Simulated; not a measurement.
# NiH: lattice vibrations and screening, part 2 of 2

The task, for NiH: relax the cell, tighten the relaxation for response calculations and get the zone-centre modes.

DFT PBE, scalar-relativistic, plane waves, PAW.

## Step 5: Tight relaxation for the response runs, with the smearing for a metal

The response runs start from a cell at rest, found with their own mesh and filling of the bands.

input.yaml

```yaml
crystal:
  lattice:
    - [0.0, 1.8609933599, 1.8609933599]
    - [1.8609933599, 0.0, 1.8609933599]
    - [1.8609933599, 1.8609933599, 0.0]
  atoms:
    - { symbol: Ni, position: [0.0, 0.0, 0.0] }
    - { symbol: H, position: [0.5, 0.5, 0.5] }
basis:
  ecutwfc: 420
kpoints:
  mp_grid: { grid: [20, 20, 20] }
hamiltonian:
  xc: pbe
scf:
  occupations: { method: fermi_dirac, width: 0.15 }
output:
  forces: true
  stress: true
  eigenvalues: true
relax:
  adjacent_minimum: "off"
  f_tol: 0.001
  max_steps: 60
  cell: { stress_tol: 0.01 }
```

Run with:

```bash
dft run input.yaml --threads 1 --pin off --max-ram 2560MiB --backend cpu --events-out ev --progress --plain --runs-dir out
```

Output (excerpt; [...] marks lines left out):

```text
Warning: RAYON_NUM_THREADS=1 ignored (pool sized by the plan → 1); use --threads N
[...]
Pseudopotentials: kind: paw
Pseudopotential: Ni, paw, valence charge 18, recommended cutoff 420 eV (normal), Ni.paw
Pseudopotential: H, paw, valence charge 1, recommended cutoff 420 eV (normal), H.paw
Functional definition: PBE
[...]
Crystal: 2 atoms, lattice volume = 12.890 Å³
Basis set: ecut = 420 eV, 259 PW (Γ), exchange–correlation on 36×36×36 points (8 copies of the dense FFT grid, shifted against one another)
Bands: 14, of which v1, the nominal top of the filled ones, is band 10 counted from 1 (9 counted from 0)
Symmetry: 48 space group operations
Space group: Fm-3m (ITA 225), of the structure as read, at distance tolerance 2.3e-5 Å
k-points: 256 of 8000
[...]
SCF iter   1: F=—  HF=-5855.692225 eV  |F-HF|=—  |Δ(HF+E_count)|=         —  Δρ=3.79e-3  dr2=1.19e-3  ethr=1.77e-3  ⟨swp⟩=4.8  Hψ=17176  notcnv=0
[...]
       -0.000212      -0.000000       0.000000
       -0.000000      -0.000212       0.000000
        0.000000       0.000000      -0.000212
  P = ⅓ Tr σ = -0.0002 GPa (-0.002 kbar)
--- Band table (eV; the first three rows and the last of 256) ---
  k-point 0: bands = ["-86.4657", "-46.8203", "-46.8203", "-46.8203", "4.3593", "14.5843", "14.5843", "14.5843", "15.4015", "15.4015", "30.9328", "37.4066", "37.4066", "37.4066"]
[...]
--- Relaxed structure (3 steps of the walk, 3 accepted, 1 SCFs on fresh bases) ---
  F+E_penalty+E_count = -5855.69289863 eV   max|allowed force component| = 1.808e-30 eV/Å   (the final SCF, on the basis selected at the relaxed cell)
  cell:  # Å, volume = 12.9398 Å³
    - [2.547686016447794e-35, 1.8633713604210254, 1.8633713604210254]
    - [1.8633713604210254, -1.5126885722658784e-34, 1.8633713604210254]
    - [1.8633713604210254, 1.8633713604210254, -3.3438378965877305e-35]
  atoms:
    - { symbol: Ni, position: [-5.390070347995734e-36, 1.2397161800392283e-35, 5.929077382795709e-36] }
    - { symbol: H, position: [0.49999999999999994, 0.49999999999999994, 0.49999999999999994] }
```

Run time: 7.2 s. Hardware: 1 thread of an x86-64 CPU, shared host; peak memory 0.47 GiB.

Step by step:

```csv
step,energy from step 1 (eV/cell),largest force component (eV/Å),pressure (GPa),volume (Å³)
1,0.0000,0.0000,0.75,12.89
2,-0.0001,0.0000,0.29,12.92
3,0.0000,0.0000,0.00,12.94
4,-0.0001,0.0000,0.00,12.94
```

Step 1 is the start. Step 4 repeats the geometry before it on a plane-wave basis chosen anew for that cell, so its energy need not be comparable with the rows above.

Lengths and angles in the start's conventional setting:

|  | before | after | change |
| --- | --- | --- | --- |
| a (Å) | 3.722 | 3.727 | +0.1 % |
| b (Å) | 3.722 | 3.727 | +0.1 % |
| c (Å) | 3.722 | 3.727 | +0.1 % |
| volume (Å³/atom) | 6.45 | 6.47 | +0.4 % |
| shortest distance (Å) | 1.861 | 1.863 | +0.1 % |
| space group (0.01 Å) | Fm-3m | Fm-3m | same |

The run keeps the 48 symmetry operations of the start, so it could not have lowered the symmetry.

## Step 6: Zone-centre modes

input.yaml

```yaml
crystal:
  lattice:
    - [0.0, 1.8633713604, 1.8633713604]
    - [1.8633713604, 0.0, 1.8633713604]
    - [1.8633713604, 1.8633713604, 0.0]
  atoms:
    - { symbol: Ni, position: [0.0, 0.0, 0.0] }
    - { symbol: H, position: [0.5, 0.5, 0.5] }
basis:
  ecutwfc: 420
kpoints:
  mp_grid: { grid: [20, 20, 20] }
hamiltonian:
  xc: pbe
scf:
  occupations: { method: fermi_dirac, width: 0.15 }
output:
  eigenvalues: true
phonons:
  method: dfpt
  eigenvectors: true
```

Run with:

```bash
dft run input.yaml --threads 1 --pin off --max-ram 2560MiB --backend cpu --events-out ev --progress --plain --runs-dir out
```

Output (excerpt; [...] marks lines left out):

```text
Warning: RAYON_NUM_THREADS=1 ignored (pool sized by the plan → 1); use --threads N
[...]
Pseudopotentials: kind: paw
Pseudopotential: Ni, paw, valence charge 18, recommended cutoff 420 eV (normal), Ni.paw
Pseudopotential: H, paw, valence charge 1, recommended cutoff 420 eV (normal), H.paw
Functional definition: PBE
[...]
Crystal: 2 atoms, lattice volume = 12.940 Å³
Basis set: ecut = 420 eV, 259 PW (Γ), exchange–correlation on 36×36×36 points (8 copies of the dense FFT grid, shifted against one another)
Bands: 14, of which v1, the nominal top of the filled ones, is band 10 counted from 1 (9 counted from 0)
Symmetry: 48 space group operations
k-points: 641 of 8000 (irreducible under 8 space group operations, time reversal used)
[...]
SCF iter   1: F=—  HF=-5855.692347 eV  |F-HF|=—  |Δ(HF+E_count)|=         —  Δρ=3.87e-3  dr2=1.24e-3  ethr=1.77e-3  ⟨swp⟩=4.8  Hψ=42864  notcnv=0
[...]
SCF converged after 7 iterations
Free energy (F): -5855.692899 eV
[...]
E sigma→0 (E₀):  -5855.652738 eV
Entropy (-TS):   -0.080321 eV (-40.161 meV/atom)
Fermi energy:    16.631685 eV
[...]
--- Band table (eV; the first three rows and the last of 641) ---
  k-point 0: bands = ["-86.4657", "-46.8203", "-46.8203", "-46.8203", "4.3593", "14.5843", "14.5843", "14.5843", "15.4015", "15.4015", "30.9328", "37.4066", "37.4066", "37.4066"]
[...]
--- Phonons (Γ-DFPT): 2 representative perturbations + reference, on 641 of 8000 k-points (Σ response iterations 7) ---
  k mesh reduced under 8 symmetry operations, with k and −k counted as one. Each operation leaves every solved perturbation unchanged. A smaller set is not used because it would not reduce the number of displacements times k-points to solve
  ASR residual: 5.355e-4 → 0.000e0 eV/Å²; symmetrization residual: 8.149e-8 eV/Å²
  ASR residual per site (eV/Å²): 5.36e-4 7.90e-6
  Γ frequencies (cm⁻¹): 0.00 0.00 0.00 510.91 510.91 510.91
  non-analytic LO–TO correction: not included (Born effective charges unavailable; polar crystals: no LO–TO splitting at Γ)
```

Run time: 19 s. Hardware: 1 thread of an x86-64 CPU, shared host; peak memory 0.76 GiB.

Optical levels at the zone centre, without the three acoustic modes (i: imaginary):

```csv
cm⁻¹,THz,modes
511,15.32,3
```

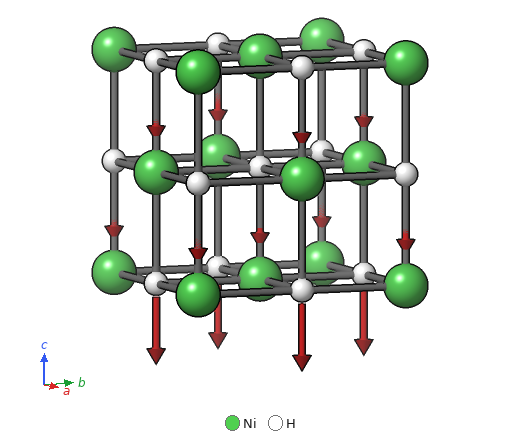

Displacements in the lowest optical mode (511 cm⁻¹), as red arrows in proportion to each atom's move. It is one member of a degenerate level, so its direction within the level is arbitrary.

## Step 7: Summary of results

This closing draws on all 2 parts. Changes of volume or cell count from the first structure of part 1.

| quantity | value |
| --- | --- |
| relaxed cell (conventional) | a = 3.727 Å, b = 3.727 Å, c = 3.727 Å, α = 90.00°, β = 90.00°, γ = 90.00° |
| space group (0.01 Å) | Fm-3m (No. 225) |
| volume | 6.47 Å³/atom |
| formation energy (elements from runs with the same settings, not shown) | -0.03 eV/atom |
| optical modes at Γ | 511 cm⁻¹ |

In words: The cell grew by 4.1 % in volume on relaxing. All optical modes at Γ are real, so no distortion that keeps the cell lowers the energy to second order; that says nothing of other wave vectors. A spin-polarised run here lost its starting moments, which speaks against magnetism, though one start doesn't rule it out. For a metal these values are sensitive to the k mesh.
